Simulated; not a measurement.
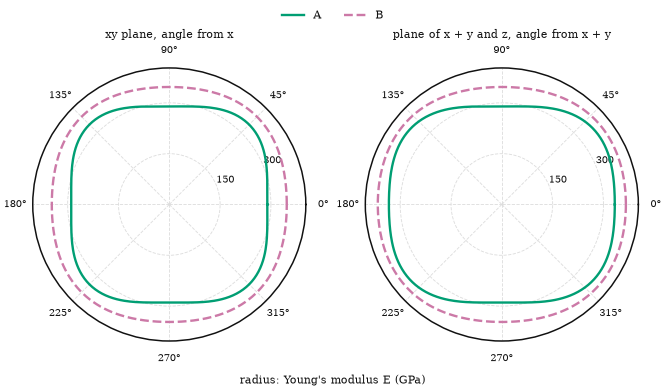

The figure compares two calculations of the directional Young's modulus. The first is for MgO, space group Fm-3m (No. 225).

The given structure:
```xyz
2
Lattice="0.0000 2.0678 2.0678 2.0678 0.0000 2.0678 2.0678 2.0678 0.0000" Properties=species:S:1:pos:R:3 pbc="T T T"
Mg    0.0000    0.0000    0.0000
O     2.0678    2.0678    2.0678
```

Computed with an electronic-structure code: elastic stress-strain coefficients at zero temperature from small strains of the given cell, Voigt order xx yy zz yz xz xy, Cartesian axes of the cell vectors; plane waves with PAW datasets, Γ-centred k mesh. Level: PBE, no spin polarisation.

```
         setting     value
     wave cutoff    420 eV
          k mesh  10×10×10
     occupations     fixed
            ions   relaxed
strain amplitude     0.002
```

In the second, the cell is expanded by 3.7 % in volume, to 9.17 Å³/atom.

Which of A and B is the second calculation, and what did the change do?

A. The bulk modulus falls from 208.3 to 181.2 GPa (−13 %), the shear modulus falls from 149.8 to 135.5 GPa (−10 %), the least Young's modulus over all directions falls from 346.8 to 289.4 GPa (−17 %) and the largest falls from 373.2 to 351.2 GPa (−5.9 %). The shift of the bulk modulus amounts to a pressure derivative K′ = −d ln K/d ln V of 3.87.

Timing: of two timed runs behind this (PBE elastic-constant; inputs of 2 atoms), the shorter took 3.7 s of wall time and the longer 4 s, on one thread of Intel Xeon 6975P-C (Granite Rapids). Launch command: `dft run input.yaml --threads 1 --pin off --max-ram 3072MiB --backend cpu --events-out ev --progress --plain --runs-dir out`. The hosts were shared, and the program was a development build.
